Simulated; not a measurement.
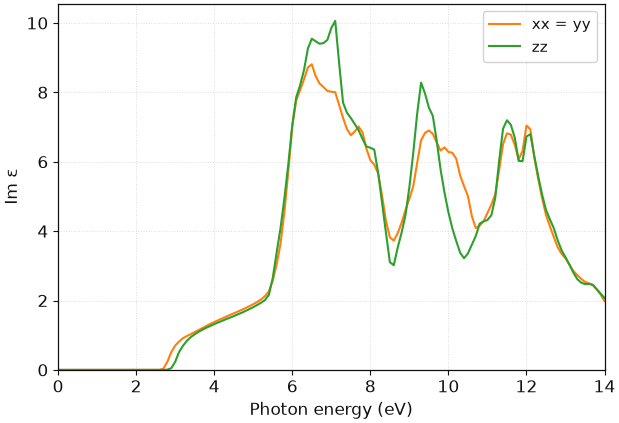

Imaginary part of the dielectric function from interband transitions, 12×12×8 mesh, 0.1 eV broadening.

Structure: AlGaN₂, space group P-4m2, 4 atoms in the cell.

Level of theory: DFT PBEsol, scalar-relativistic, plane waves, PAW, no spin polarisation, 8×8×6 k mesh, 420 eV cutoff, Gaussian smearing of 0.01 eV.

> Where does absorption set in?

The smallest direct gap is 2.78 eV; Im ε reaches a twentieth of its peak at about 3.0 eV.

> What does the number of distinct curves say about the crystal?

Two diagonal components agree and the third differs: the response is uniaxial.

Independent particles: no excitons or local fields.

Timing: the PBEsol single point behind this took 35 s of wall time on one thread of Intel Xeon Platinum 8488C (Sapphire Rapids). Shared host; development build.
